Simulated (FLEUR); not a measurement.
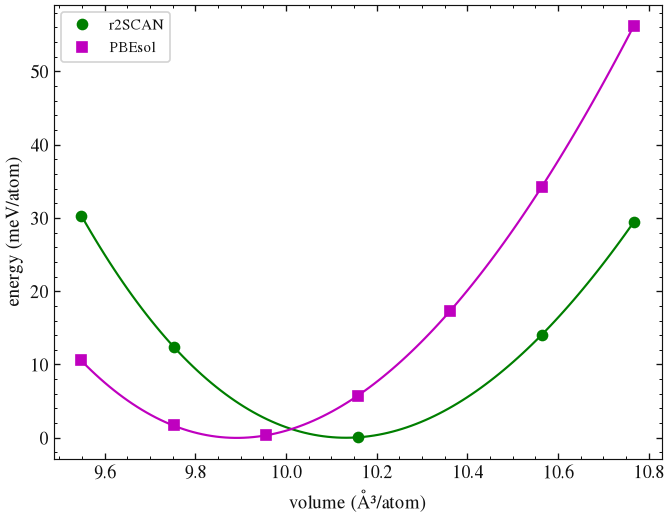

The plot gives the computed energy against volume, with one curve for each functional, for TiC (space group Fm-3m).

Method: all-electron LAPW DFT, no spin polarisation; energies at scaled volumes of the given cell, shape and fractions fixed, counted from the fit's minimum, third-order Birch-Murnaghan fit (FLEUR MaX-R8.1 (later development tree)). All runs: no spin polarisation.

```json
{"setting": "k mesh", "value": "11×11×11"}
{"setting": "occupations", "value": "Fermi–Dirac"}
{"setting": "smearing width", "value": "0.05 eV"}
{"setting": "potentials", "value": "all electron"}
```

Tabulate the plotted points.

r2SCAN:
```
volume (Å³/atom)  energy (meV/atom)
            9.55              30.29
            9.75              12.42
           10.16               0.07
           10.56              14.06
           10.77              29.50
```

PBEsol:
```
volume (Å³/atom)  energy (meV/atom)
            9.55              10.55
            9.75               1.68
            9.95               0.34
           10.16               5.74
           10.36              17.27
           10.56              34.23
           10.77              56.23
```
